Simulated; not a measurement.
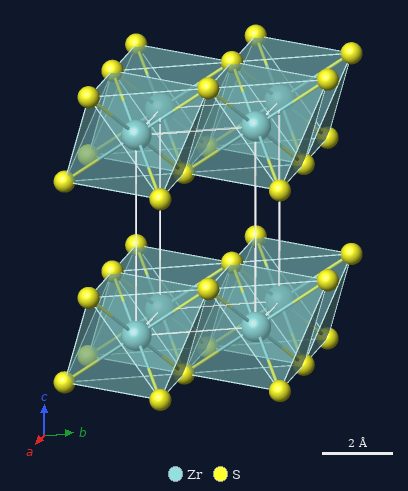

The figure gives a polyhedral picture of the atoms, viewed from a general direction. The frame is the simulation cell; atoms at its boundary are shown with their periodic copies. Some neighbours outside the box are added.

The program read this input:
```yaml
crystal:
  lattice:
    - [3.6273720935, 0.0, 0.0]
    - [-1.8136860468, 3.141396382, 0.0]
    - [0.0, 0.0, 5.8867611053]
  atoms:
    - { symbol: Zr, position: [0.0, 0.0, 0.0] }
    - { symbol: S, position: [0.6666666667, 0.3333333333, 0.7531560981] }
    - { symbol: S, position: [0.3333333333, 0.6666666667, 0.2468439019] }
basis:
  ecutwfc: 420
kpoints:
  mp_grid: { grid: [12, 12, 6] }
hamiltonian:
  xc: pbesol
scf:
  occupations: { method: fixed }
output:
  eigenvalues: true
phonons:
  method: dfpt
  dielectric: true
  rigid_motions: translations
  raman: true
  eigenvectors: true
```
Run as:
```sh
dft run input.yaml --threads 1 --pin off --max-ram 4096MiB --backend cpu --events-out ev --progress --plain --runs-dir out
```

Theory: DFT PBEsol, scalar-relativistic, plane waves, PAW. Numerical settings: a kinetic-energy cutoff of 420 eV, 12×12×6 k-mesh, no spin polarisation.

Is it conducting or gapped at this level?

Answer. A semiconductor at this level, with a gap of 0.77 eV on the k-mesh (the true edges may lie between mesh points, so the gap can be somewhat smaller).

What value of the electronic dielectric constant results?

Answer. ε∞ averages 9.9.

It goes back to a structure listed in the Materials Project. Earlier steps of the study may have refined or changed the cell and positions. It was run through an electronic-structure code as a DFT input.

The PBEsol phonon run behind this took 31 min of wall time on one thread of Arm Neoverse V1, with a peak memory of 2.8 GiB. The host was shared with other jobs. The program was a development build.
